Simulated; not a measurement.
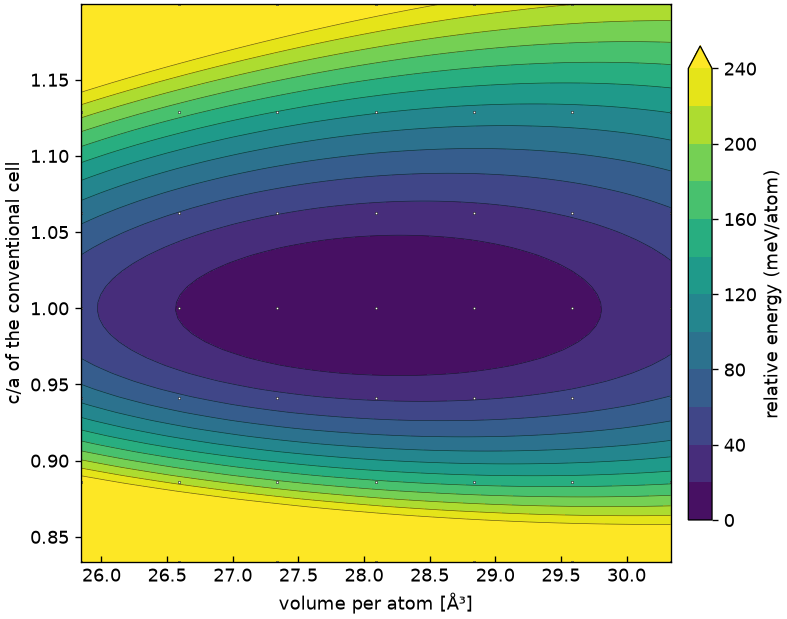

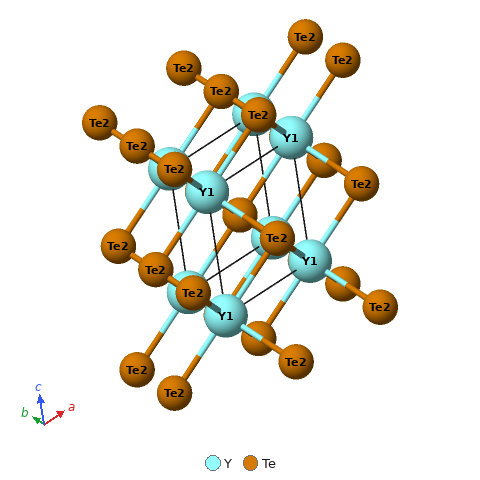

Energy landscape of YTe (Fm-3m, No. 225; 2 atoms in the cell). 
- The energy is mapped over volume and the cell's shape.
- The first coordinate is: volume per atom; the second: c/a of the conventional cell.
- Nothing is relaxed (symmetry fixes all fractional coordinates).
- The grid has 7 × 7 points.
- Points are written as (first, second).
- Energies are in meV/atom, from the lowest grid point.
- Computed with DFT PBEsol, scalar-relativistic, plane waves, PAW. Settings: cutoff 420 eV, k-mesh 14×14×14, gaussian smearing 0.15 eV, no spin polarisation.

In the figure: filled contours, dots at the grid points, one colour for all values above the top of the scale. Between grid points the surface is interpolated. The second picture is the structure at the lowest point

Where are the wells?

The lowest grid point is at (28.09 Å³, 1.000). It is the only kind of minimum in the scanned range. The highest grid point, (25.84 Å³, 0.834), lies 564 meV/atom above the lowest. Round the minimum the two coordinates are nearly uncoupled.

The whole map (49 points run) took 3.2 min on 1 thread of AMD EPYC 9R45 96-Core Processor (Zen 5), on a shared host.
